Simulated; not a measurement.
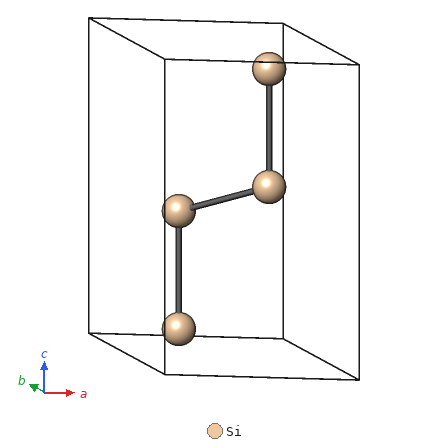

System: interstitial (added F) in Si. The picture shows the cell.

Starting cell:
```
CELL_PARAMETERS angstrom
3.85130 0.00000 0.00000
-1.92560 3.33530 0.00000
0.00000 0.00000 6.36500
ATOMIC_POSITIONS crystal
Si 0.33333 0.66667 0.06290
Si 0.66667 0.33333 0.56290
Si 0.33333 0.66667 0.43710
Si 0.66667 0.33333 0.93710
```

Calculation: charge states of a point defect in a periodic supercell, each relaxed, energies over the elements' standard states with the Fermi level at the host's valence band top, point-charge and potential alignment terms added, no band filling term, levels over that top; plane waves with PAW datasets; energies extrapolated to zero smearing. Level: PBE, allowed.

host atoms in supercell 48; wave cutoff 420 eV; k mesh 3×3×3; occupations Gaussian; smearing width 0.02 eV; k shift (0, 0, 0) (mesh steps); start displacement 0 Å; defect kind interstitial; added element F; defect place (0, 0, 0.25) (fraction of the host cell vector); host gap 0.451 eV; static dielectric xx yy zz (12.62, 12.62, 13.71).

What does the calculation give for the formation energy of each charge state against the Fermi level?

Of the charges run, −1 is the lowest at every Fermi level in the gap, so no transition level between them lies inside it. Of the charges run, the lowest is −1 at the valence band top, −1 at mid-gap and −1 at the conduction band bottom, 0.45 eV higher. With the Fermi level at mid-gap the formation energy is −2.1 eV against the elements' standard states.

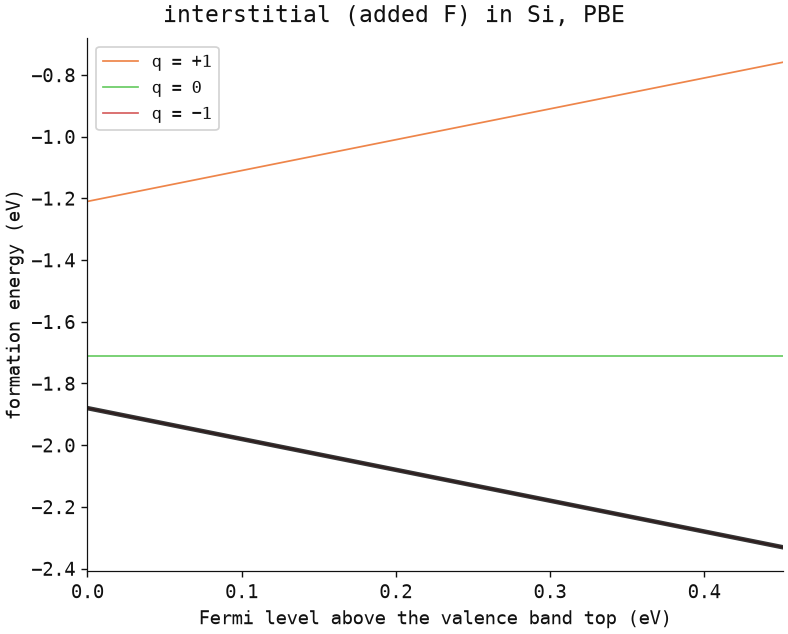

The thick line follows the lowest charge state; the axis spans the host's computed gap.

Limits of the calculation: a crossing between the sampled k points may be missed; charged cell in a neutralising background; narrow smearing for a metal; no spin polarisation, a magnetic state may lie lower; odd k mesh can miss points on the zone edge; small supercell; starting moments lost; symmetry that the supercell leaves at the site kept.

Wall time of the runs: PBE single point (48 atoms), 6.1 s on 4 threads of Intel Xeon 6975P-C (Granite Rapids); PBE relaxation (3 runs, 49 atoms), 2.5 to 8.8 min each on 4 threads of Arm Neoverse N1. Launch command of the longest: `dft run input.yaml --threads 4 --pin off --max-ram 10240MiB --backend cpu --events-out ev --progress --plain --runs-dir out`. The times give a sense of scale, and aren't a controlled comparison. The machines were shared, so the times are rough. The program was a development build.
